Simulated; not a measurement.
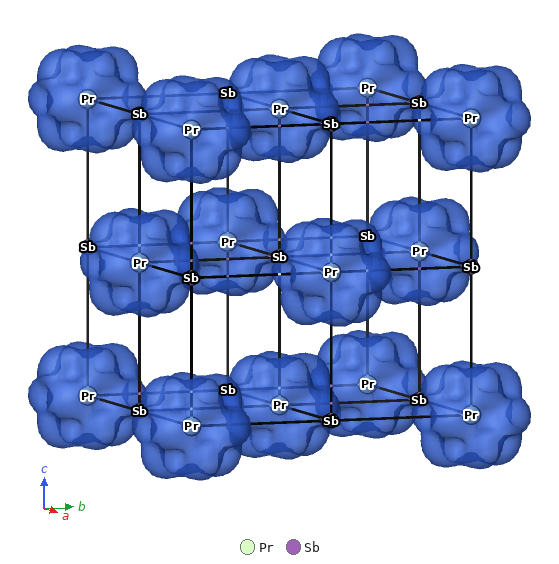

The picture shows: PrSb. Isosurface of the magnetisation density (up minus down) at +0.02 e/Å³ (blue), seen slightly off an axis. Sticks mark near contacts.

Space group Fm-3m; the SCF solution may not be the lowest one; no Hubbard U on the f states and no spin–orbit coupling; spin-polarised.

These are results of Kohn-Sham DFT of a periodic cell, RPBE, built-in PAW, not measurements.

The density is the valence pseudo-density of a PAW calculation; it isn't the true density close to the nuclei.

Q: Which atoms carry the moments, and with what signs?

A: The spin density sits on Pr: +2.1 μB (×4) in one cell of 8 atoms, with smaller moments on other sites: Sb (up to −0.09 μB): parallel moments, as they must be, since the calculation's own cell holds one magnetic site. The cell of the calculation (2 atoms) carries 2.0 μB of net spin moment.

The RPBE cell relaxation behind this (2 atoms in its input) took 10 s of wall time on 2 threads of Intel Xeon Platinum 8259CL (Skylake/Cascade Lake), with a peak memory of 0.47 GiB. The host was shared with other jobs. The program was a development build.
